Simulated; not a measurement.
A point defect in ZrO2. A set of calculations on one system.

Supercell: a = 8.55 Å, b = 8.55 Å, c = 9.52 Å, α = 108.05°, β = 110.78°, γ = 105.09°.

All numbers below come from an electronic-structure code, DFT PBE, scalar-relativistic, plane waves, PAW.

Core electrons are frozen (PAW), so the maps are meaningful between the atoms, not at the nuclei.

Part 1: The defect

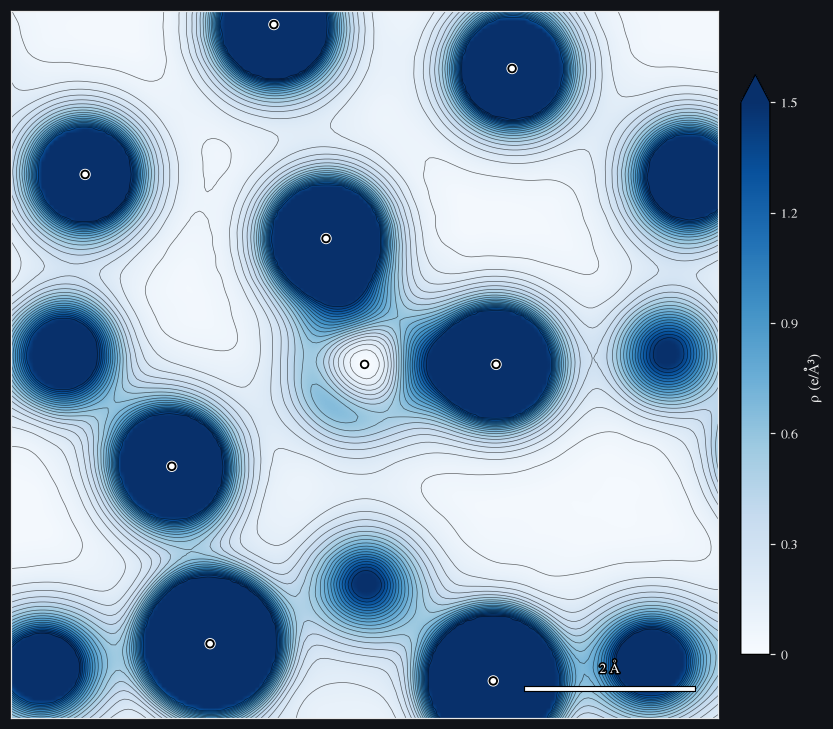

A point defect in ZrO2, in a 48-site supercell (relaxed): valence pseudo-density, on a plane through the defect site (centre) and two of its neighbours; periodic copies of the defect may show near the edges. Circles mark nuclei.

Host space group P2_1/c; k mesh 2×2×2, Gaussian smearing of 0.05 eV; spin-polarised. Periodic copies of the defect are only 8.6 Å apart, so its states may overlap. The defect started at one place with small seeded moments; other sites and spin states weren't tried.

Question: Which defect is it: interstitial Li, P on a zirconium site or a zirconium vacancy?

Answer: P on a zirconium site: the site holds an atom whose density differs from that of its host twins. Counted by group (filled d shells left out), the cell holds 1 valence electron more than the perfect one.

Part 2: Spin

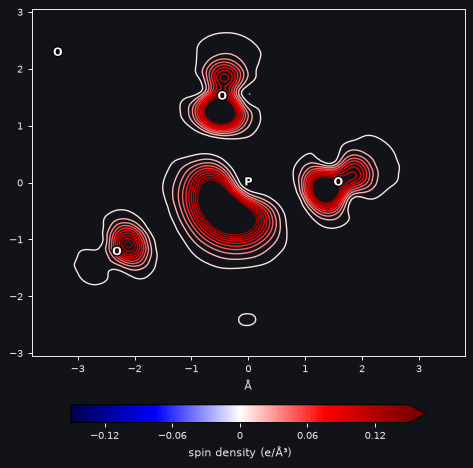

P on a zirconium site in ZrO2 (48-site supercell, relaxed). Spin density (up less down): a map on a plane through the defect site (centre) and two of its neighbours; periodic copies of the defect may show near the edges.

Question: What does the spin density show?

Answer: The supercell carries 1.0 μB. The unpaired spin is localised: about 90 % of it stands above the even share that like atoms far from the site hold, and about 70 % lies on the four atoms within 1.7 Å of the site, out of 48. The largest shares are on the P atom at the site (40 %), three O atoms 1.6 Å from the site (30 % together), one O atom 2.8 Å from the site (under 10 %) and one O atom 2.6 Å from the site (under 10 %). Shares are sums over atomic cells sized by the Bader volumes, so neighbours' cells catch the tails of the central atom's orbitals, and their own moments can be near zero or opposite.

Part 3: States near the Fermi level

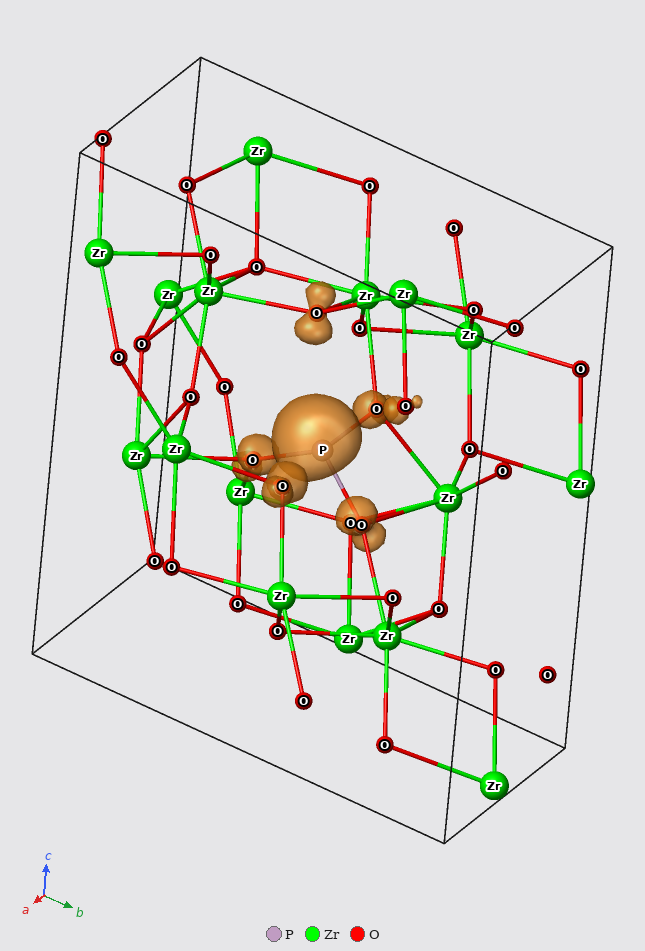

P on a zirconium site in ZrO2 (48-site supercell, relaxed). Density of the Kohn–Sham states between −0.63 and −0.49 eV from the Fermi level (set midway between the highest filled and lowest empty level), scaled to one electron: orange surface at 0.06 1/Å³, in the supercell (defect at the centre) seen slightly off an axis.

Question: Is this a localised defect state, and where does it sit?

Answer: The state is localised: about 80 % of it stands above the even share that like atoms far from the site hold, and about 55 % lies on the four atoms within 1.7 Å of the site, out of 48. The largest shares are on the P atom at the site (30 %), one O atom 2.8 Å from the site (10 %), three O atoms 1.6 Å from the site (25 % together) and one O atom 2.6 Å from the site (10 %). Shares are sums over atomic cells sized by the Bader volumes. Projected on a minimal set of atomic orbitals, a measure other than the cells, its character is O 2p (50 %), P 3p (20 %) and P 3s (20 %). The window holds 1 spin-orbital, filled, all of one spin. The perfect supercell's gap on this k mesh is 3.7 eV (semilocal functionals narrow gaps, and a coarse mesh can miss the band edges).

Part 4: Another window

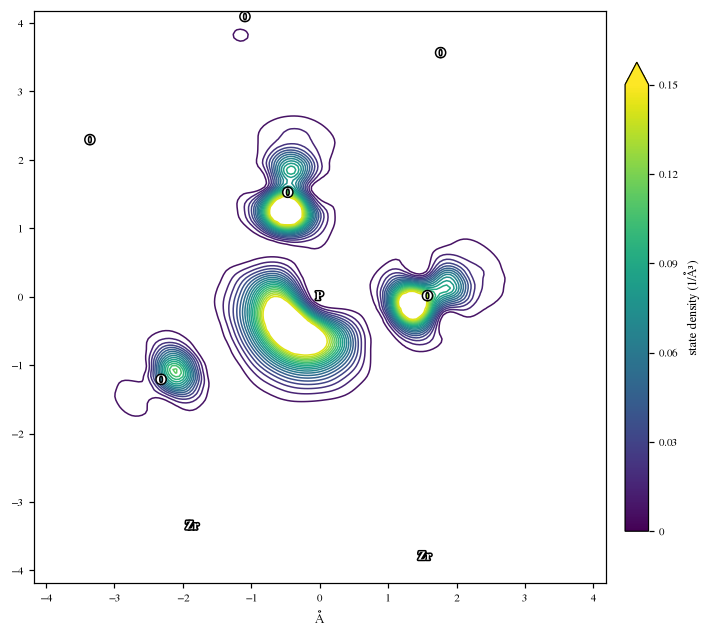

P on a zirconium site in ZrO2 (48-site supercell, relaxed). Density of the Kohn–Sham states between +0.49 and +0.64 eV from the Fermi level (set midway between the highest filled and lowest empty level), scaled to one electron: a map on a plane through the defect site (centre) and two of its neighbours; periodic copies of the defect may show near the edges.

Question: Is this a localised defect state, and where does it sit?

Answer: The state is localised: about 85 % of it stands above the even share that like atoms far from the site hold, and about 65 % lies on the four atoms within 1.7 Å of the site, out of 48. The largest shares are on the P atom at the site (35 %), three O atoms 1.6 Å from the site (30 % together), one O atom 2.8 Å from the site (under 10 %) and one O atom 2.6 Å from the site (under 10 %).
Shares are sums over atomic cells sized by the Bader volumes.
Projected on a minimal set of atomic orbitals, a measure other than the cells, its character is O 2p (35 %), P 3p (25 %) and P 3s (25 %).
The window holds 1 spin-orbital, empty, all of one spin.
The perfect supercell's gap on this k mesh is 3.7 eV (semilocal functionals narrow gaps, and a coarse mesh can miss the band edges).

Part 5: Changing the charge

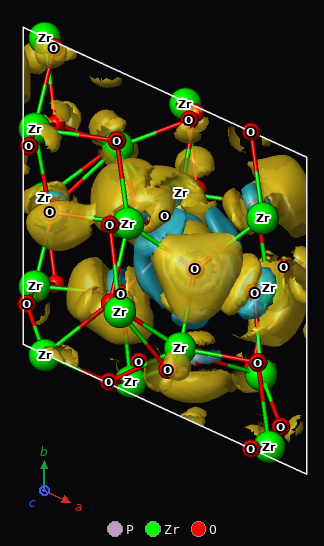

P on a zirconium site in ZrO2 (48-site supercell, charge +1 at the neutral defect's positions). Change of density from the neutral defect, for each electron removed, positive where density is lost: yellow surfaces at +0.004 and cyan ones at −0.004 1/Å³, in the supercell (defect at the centre) seen along the c axis (the regions close to the nuclei are left out). Cores are masked to 0.8 Å (P), 1.0 Å (Zr) and 0.6 Å (O).

Host space group P2_1/c; k mesh 2×2×2, Gaussian smearing of 0.05 eV; spin-polarised; the charge is compensated by a uniform background, with no correction for the cell's size. The P atom has relaxed 0.6 Å away from where it was put; distances are from its end position. Periodic copies of the defect are only 8.6 Å apart, so its states may overlap. The defect started at one place with small seeded moments; other sites and spin states weren't tried.

Question: Where does the charge come from or go?

Answer: The map is the change of the whole density, so it holds the host's screening as well as the carrier: about 25 % of it stands above the even share that like atoms far from the site hold, and about 25 % lies on the four atoms within 1.7 Å of the site, out of 48. The largest shares are on the P atom at the site (10 %), two O atoms 1.6 Å from the site (10 % together) and one O atom 2.8 Å from the site (under 10 %). Shares are sums over atomic cells sized by the Bader volumes. The moment goes from 1.0 to 0.0 μB. The moment changes by about one μB, so the electron removed is of one spin; this alone doesn't say whether it belongs to the defect or to a host band.

Time and hardware: 5 timed runs behind this (inputs of 48 atoms) took 9.8 s to 4.3 min of wall time each (median 2.5 min), on 4 threads of Intel Xeon Platinum 8488C (Sapphire Rapids). Launch command: `dft run input.yaml --threads 4 --pin off --max-ram 10240MiB --backend cpu --events-out ev --progress --plain --runs-dir out`. The machines were shared, so the times are rough. The program was a development build.
